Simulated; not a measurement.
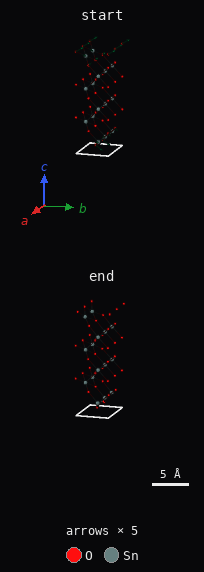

The structure of a slab of composition SnO₂ (cut from the P4_2/mnm phase) before (top) and after (bottom) a relaxation, at one scale. The green arrows give the displacements, 5 times their true length.

The picture is a ball-and-stick view of the 2 × 1 repeat of the cell, outlined in the plane, without the vacuum (origin shifted), seen slightly off an axis.

Case: (1 0 0) slab, atoms relaxed. The slab is the (1 0 0) face of SnO2.

Computed with DFT PBEsol, scalar-relativistic, plane waves, PAW. Settings: plane-wave cutoff 420 eV; k-point mesh 8 × 6 × 1; occupations gaussian; smearing width 0.05 eV; no spin polarisation; dipole correction; atoms relaxed in a fixed cell; force threshold 0.02 eV/Å; at most 60 steps.

Q: What changed between the two?

A: After 4 geometry steps the energy has fallen by 0.555 eV per cell of the calculation. The largest force component goes from 2.3 to 0.016 eV/Å. The largest moves relative to the structure's centre, 0.28 Å, are those of O atoms. By element the largest moves are O 0.28 Å, Sn 0.10 Å. The cell stays as it was. Some distances before and after: O–Sn 2.070 → 2.134 Å, O–Sn 2.070 → 2.009 Å, O–Sn 2.066 → 2.031 Å, O–Sn 2.070 → 2.079 Å. Bond angles that change, for instance: O–Sn–O 180.0° → 164.9°, O–Sn–O 90.0° → 101.2°, Sn–O–Sn 101.7° → 106.2°.

Cost: the PBEsol relaxation behind this (18 atoms in its input) took 3.4 min of wall time on 2 threads of Intel Xeon Platinum 8488C (Sapphire Rapids), with a peak memory of 1.2 GiB. Command: `dft run input.yaml --threads 2 --pin off --max-ram 5120MiB --backend cpu --events-out ev --progress --plain --runs-dir out`. The host was shared, so the time is rough. The program was a development build.
